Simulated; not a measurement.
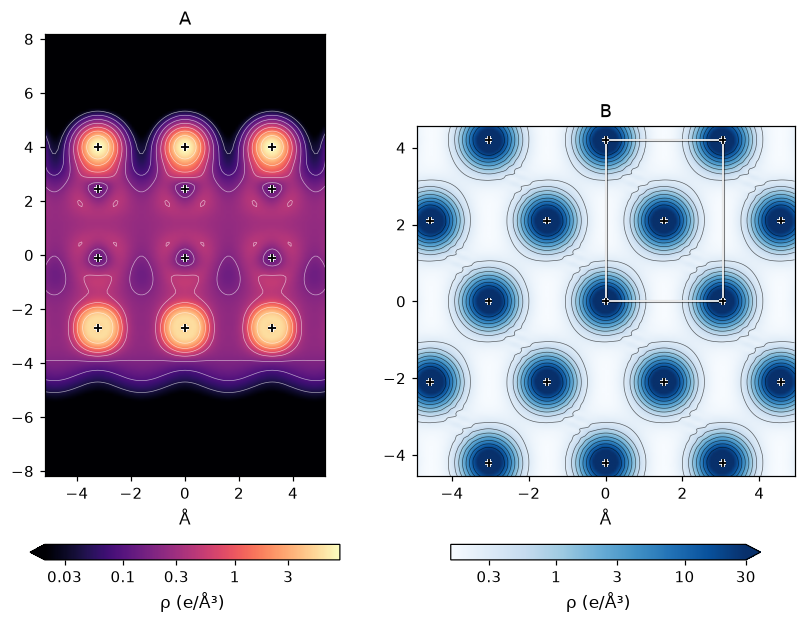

The valence electron density of 2 systems, each on a plane through atoms (crosses mark nuclei in the plane).

Theory: DFT PBE, scalar-relativistic, plane waves, PAW.

System 1: Cu, the (011̄) plane of the conventional cell. Space group I4/mmm; a cell that goes back to a database of computed crystals (as listed there, or changed since), not necessarily the ambient phase; computed pressure about −12 GPa in this cell; computed without spin polarisation; PAW files of the earlier set (soft_1).

```cif
data_structure
_symmetry_space_group_name_H-M 'P 1'
_symmetry_Int_Tables_number 1
_cell_length_a 3.0447
_cell_length_b 3.0447
_cell_length_c 2.9022
_cell_angle_alpha 90.000
_cell_angle_beta 90.000
_cell_angle_gamma 90.000
_cell_volume 26.90
loop_
_atom_site_label
_atom_site_type_symbol
_atom_site_fract_x
_atom_site_fract_y
_atom_site_fract_z
_atom_site_occupancy
Cu1 Cu 0.00000 0.00000 0.00000 1
Cu2 Cu 0.50000 0.50000 0.50000 1
```

System 2: Si$_{4}$W$_{2}$O (slab), the (100) plane of the calculation cell, a cut from vacuum to vacuum. Relaxed with some atoms or directions held in place (force components of up to 0.9 eV/Å remain); PAW files of the earlier set (soft_1).

Match each panel to its system.

Panel A is system 2, Si$_{4}$W$_{2}$O: the plane holds W, Si and O. Si–O (1.55 Å): ρ is about 1.4 e/Å³ halfway. Panel B is system 1, Cu: the plane holds Cu. Cu–Cu (2.60 Å): the density is about 0.23 e/Å³ at the midpoint.

Wall time of the runs: PBE single point, 18 s on one thread of Arm Neoverse V1; PBE relaxation (7 atoms), 2.1 min on one thread of Arm Neoverse N1. Launch command of the longer: `dft run input.yaml --threads 1 --pin off --max-ram 3072MiB --backend cpu --events-out ev --progress --plain --runs-dir out`. Each time covers all that its run computed. The hosts were shared, so the times are rough. The program was a development build.
